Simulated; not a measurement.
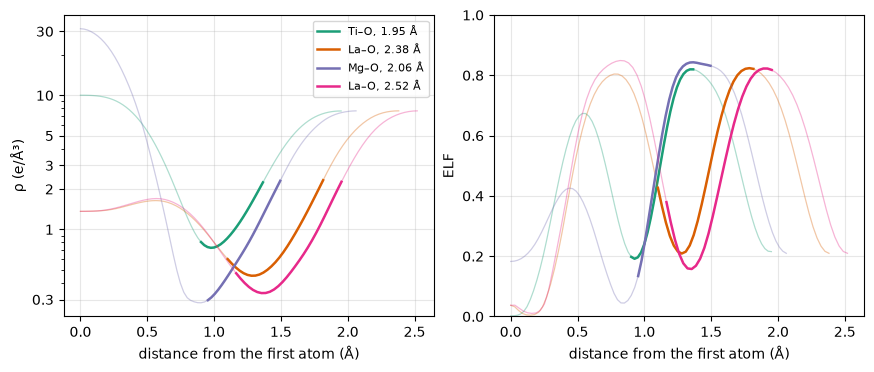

*La2MgTiO6. Valence pseudo-density and ELF along straight lines between neighbouring atoms. Thin, pale parts lie inside the atomic spheres.*

Space group P2₁/c; computed without spin polarisation.

Computed with an electronic-structure code, DFT PBEsol, scalar-relativistic, plane waves, PAW.

Core electrons are frozen (PAW), and the valence fields are smoothed inside the atomic spheres.

Input

```
crystal:
  lattice:
    - [5.5299407824, 0.0, 0.0037207651]
    - [0.0, 5.5760004987, 0.0]
    - [-5.5190848232, 0.0, 7.8204808382]
  atoms:
    - { symbol: La, position: [0.7426217239, 0.0365688373, 0.7506093153] }
    - { symbol: La, position: [0.2573782761, 0.5365688373, 0.7493906847] }
    - { symbol: La, position: [0.2573782761, 0.9634311627, 0.2493906847] }
    - { symbol: La, position: [0.7426217239, 0.4634311627, 0.2506093153] }
    - { symbol: Mg, position: [0.0, 0.0, 0.5] }
    - { symbol: Mg, position: [0.0, 0.5, 0.0] }
    - { symbol: Ti, position: [0.5, 0.5, 0.5] }
    - { symbol: Ti, position: [0.5, 0.0, 0.0] }
    - { symbol: O, position: [0.2631217622, 0.2936269129, 0.5421137683] }
    - { symbol: O, position: [0.7368782378, 0.7936269129, 0.9578862317] }
    - { symbol: O, position: [0.7368782378, 0.7063730871, 0.4578862317] }
    - { symbol: O, position: [0.2631217622, 0.2063730871, 0.0421137683] }
    - { symbol: O, position: [0.3384989244, 0.780807682, 0.5443692955] }
    - { symbol: O, position: [0.6615010756, 0.280807682, 0.9556307045] }
    - { symbol: O, position: [0.6615010756, 0.219192318, 0.4556307045] }
    - { symbol: O, position: [0.3384989244, 0.719192318, 0.0443692955] }
    - { symbol: O, position: [0.8238448645, 0.4802695475, 0.7428983277] }
    - { symbol: O, position: [0.1761551355, 0.9802695475, 0.7571016723] }
    - { symbol: O, position: [0.1761551355, 0.5197304525, 0.2571016723] }
    - { symbol: O, position: [0.8238448645, 0.0197304525, 0.2428983277] }
basis:
  ecutwfc: 420
kpoints:
  mp_grid: { grid: [6, 4, 4] }
hamiltonian:
  xc: pbesol
scf:
  occupations: { method: gaussian, width: 0.02 }
output:
  forces: true
  stress: true
  eigenvalues: true
  write_density: true
  write_potential: true
  elf: true
  volumetric_format: npy
relax:
  adjacent_minimum: "off"
  f_tol: 0.005
  max_steps: 80
  cell: { stress_tol: 0.05 }
```

Command:

```sh
dft run input.yaml --threads 8 --pin off --max-ram 22528MiB --backend cpu --events-out ev --progress --plain --runs-dir out
```

Below, planes, directions and counts refer to the conventional cell (a = 5.53 Å, b = 5.57 Å, c = 9.57 Å, α = 90.00°, β = 125.17°, γ = 90.00°).

### What can be read from the curves?

Ti–O (1.95 Å): ρ is about 0.73 e/Å³ halfway; the ELF peaks at about 0.80 in the valence shell of O, 0.6 Å from its nucleus, and is about 0.20 at the midpoint; no localised pair shows between them.
La–O (2.38 Å): the density is about 0.49 e/Å³ at the midpoint; the ELF is about 0.25 at the midpoint; a closed-shell, largely ionic contact.
Mg–O (2.06 Å): the density is about 0.36 e/Å³ at the midpoint; the ELF peaks at about 0.85 in the valence shell of O, 0.7 Å from its nucleus, and is about 0.30 at the midpoint (an ionic contact with no shared pair).
La–O (2.52 Å): ρ at the midpoint is about 0.37 e/Å³; the ELF is about 0.20 at the midpoint (an ionic contact with no shared pair).

Run time: a run of the PBEsol cell relaxation behind this (20 atoms in its input) needed 70 s of wall time on 8 threads of Arm Neoverse V1, with a peak memory of 1.9 GiB. The host was shared, and the program was a development build.
